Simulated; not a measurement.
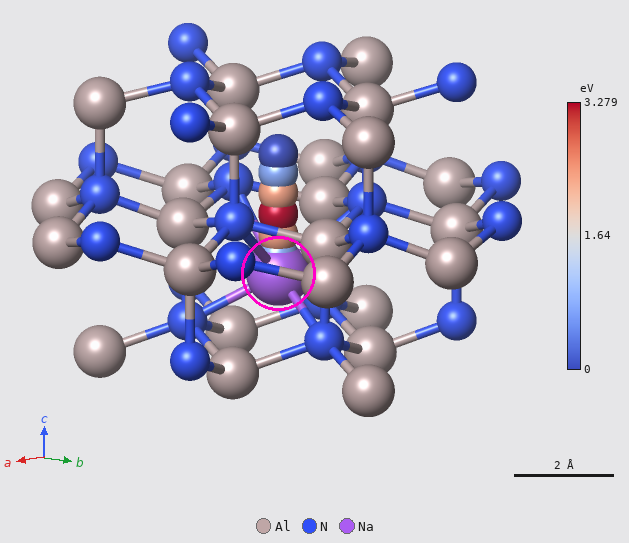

A search for the minimum-energy path of a defect cell of composition NaAl16N16 (cell charge +1) (33 atoms in the cell) by the nudged elastic band. Images are numbered from 0 (start) to 6 (end). The start is drawn whole; smaller spheres mark the moving atoms (Na) in the later images, joined by lines and coloured by the energy of the image relative to the start. A ball-and-stick model of the atoms within 4.9 Å of the middle of the path, seen from a free direction. The moving atom is ringed, with any periodic copies. Bonds to atoms that aren't drawn are left out.

Theory: DFT PBE, scalar-relativistic, plane waves, PAW. Run with plane-wave cutoff 420 eV; k-point mesh 2 × 2 × 2; Gaussian smearing 0.02 eV; 5 movable images; climbing image.

**What moves, how far, and at what cost in energy?**

The Na atom travels furthest, 2.51 Å from end to end, along +c, on a straight line. At the highest image its nearest neighbour (N) is 1.93 Å away, against 2.09 Å at the start, and the surrounding atoms stand up to 0.14 Å off the mean of their end positions. The barrier is about 3.28 eV in both directions, with image 3 at the top; the ends have the same energy. The band is converged.

Limits of the set-up: the periodic images lie only 6.3 Å apart, so the values are limited by the cell's size; the cell is charged, on a uniform background, and energies carry no finite-size correction.

Run time: a run of the PBE path search behind this (33 atoms in its input) needed 2.1 min on 4 threads of Intel Xeon Platinum 8488C (Sapphire Rapids), with a peak memory of 2.1 GiB. Launch command: `dft run input.yaml --threads 4 --pin off --max-ram 8192MiB --backend cpu --events-out ev --progress --plain --runs-dir out`. The host was shared, so the time is rough. The program was a development build.
